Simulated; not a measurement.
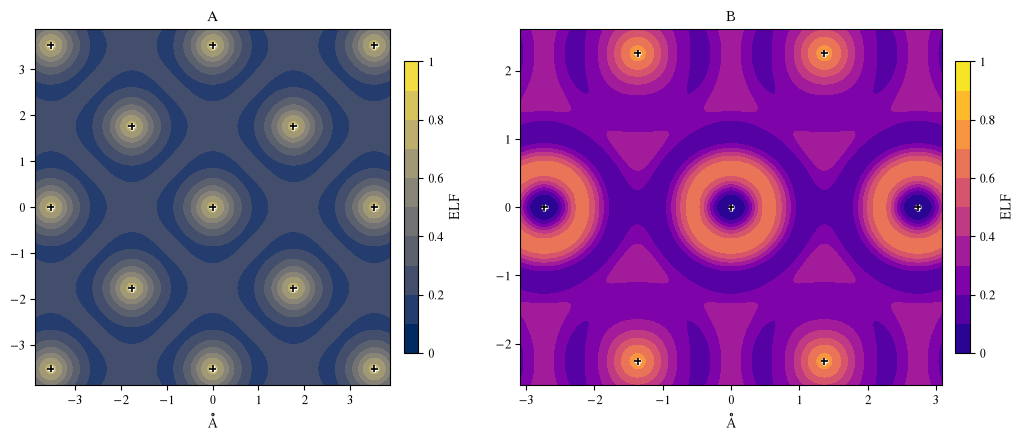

The electron localisation function of 2 systems, each on a plane through atoms (crosses mark nuclei in the plane).

Method: DFT, LDA, PAW with the program's default frozen-core files, scalar-relativistic.

System 1: Ni, the (010) plane of the conventional cell. Space group Fm-3m; computed pressure about −18 GPa in this cell; computed without spin polarisation.

```
CELL_PARAMETERS angstrom
3.52387 0.00000 0.00000
0.00000 3.52387 0.00000
0.00000 0.00000 3.52387
ATOMIC_POSITIONS crystal
Ni 0.00000 0.00000 0.00000
Ni 0.00000 0.50000 0.50000
Ni 0.50000 0.50000 0.00000
Ni 0.50000 0.00000 0.50000
```

System 2: TiNi, the (101) plane of the conventional cell. Space group P4/mmm; a cell that goes back to a database of computed crystals (as listed there, or changed since), not necessarily the ambient phase; computed pressure about −12 GPa in this cell; spin-polarised.

```
Ti Ni
1.0
     2.73580    0.00000    0.00000
     0.00000    2.73580    0.00000
     0.00000    0.00000    3.58141
Ti Ni
1 1
Cartesian
  1.3679 1.3679 1.7907
  0.0000 0.0000 0.0000
```

Match each panel to its system.

Answer. Panel A is system 1, Ni: the plane holds Ni. Ni–Ni (2.49 Å): the ELF is about 0.25 at the midpoint (no shared electron pair shows on this line). Panel B is system 2, TiNi: the plane holds Ti and Ni. Ti–Ni (2.64 Å): the ELF is about 0.25 at the midpoint (no shared electron pair shows on this line).

Time and hardware: of two timed runs behind this (inputs of 2 atoms), the shorter took 4.5 s of wall time and the longer 16 s, on one thread of Arm Neoverse V1. Launch command: `dft run input.yaml --threads 1 --pin off --max-ram 3072MiB --backend cpu --events-out ev --progress --plain --runs-dir out`. The hosts were shared, so the times are rough. The program was a development build.
